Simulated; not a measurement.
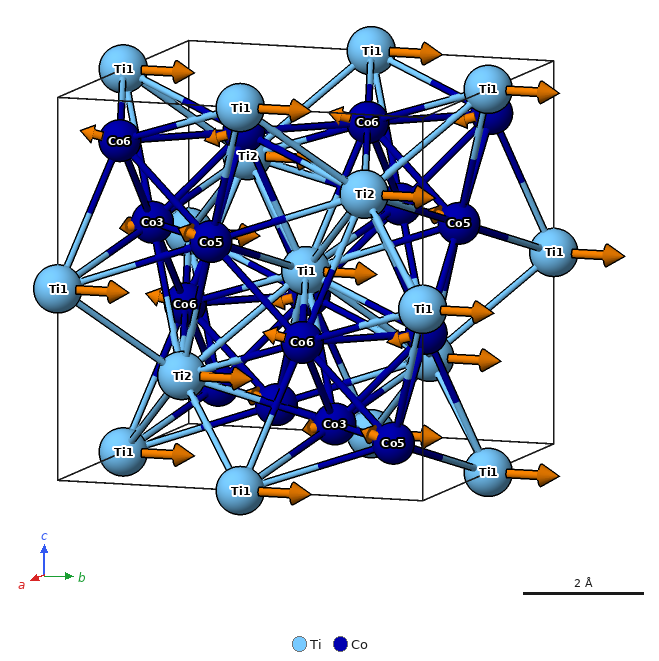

One vibrational mode of solid TiCo$_{2}$ at the zone centre. The orange arrows give the relative displacements of the atoms. A ball-and-stick model of the conventional cell (4 times the calculation's cell), seen slightly off an axis. Lengths and directions refer to the drawn axes.

Level of theory: DFT LDA, scalar-relativistic, plane waves, PAW.

Input
```yaml
crystal:
  lattice:
    - [0.0, 3.2474172317, 3.2474172317]
    - [3.2474172317, 0.0, 3.2474172317]
    - [3.2474172317, 3.2474172317, 0.0]
  atoms:
    - { symbol: Ti, position: [0.5, 0.5, 0.5] }
    - { symbol: Ti, position: [0.75, 0.75, 0.75] }
    - { symbol: Co, position: [0.125, 0.125, 0.125] }
    - { symbol: Co, position: [0.625, 0.125, 0.125] }
    - { symbol: Co, position: [0.125, 0.125, 0.625] }
    - { symbol: Co, position: [0.125, 0.625, 0.125] }
basis:
  ecutwfc: 420
kpoints:
  mp_grid: { grid: [10, 10, 10] }
hamiltonian:
  xc: lda
scf:
  occupations: { method: fermi_dirac, width: 0.15 }
output:
  eigenvalues: true
phonons:
  method: dfpt
  eigenvectors: true
```

Run as
```bash
dft run input.yaml --threads 2 --pin off --max-ram 6144MiB --backend cpu --events-out ev --progress --plain --runs-dir out
```

The frequencies depend somewhat on the k-mesh and the smearing.

**What mode is this, and where does it lie in the spectrum?**

This is the T₁u mode (triply degenerate; one member of the set is drawn) at 163 cm⁻¹, optical level 2 of 6, counted from below, infrared-active by symmetry. The kinetic energy is shared as Ti 69 %, Co 31 %. In this calculation the crystal has no gap, so free carriers would screen its infrared response.

Timing: a run of the LDA phonon calculation behind this took 3.2 min of wall time on 2 threads of virtual AMD Turin (Zen 5), with a peak memory of 3.7 GiB. The host was shared with other jobs. The program was a development build.
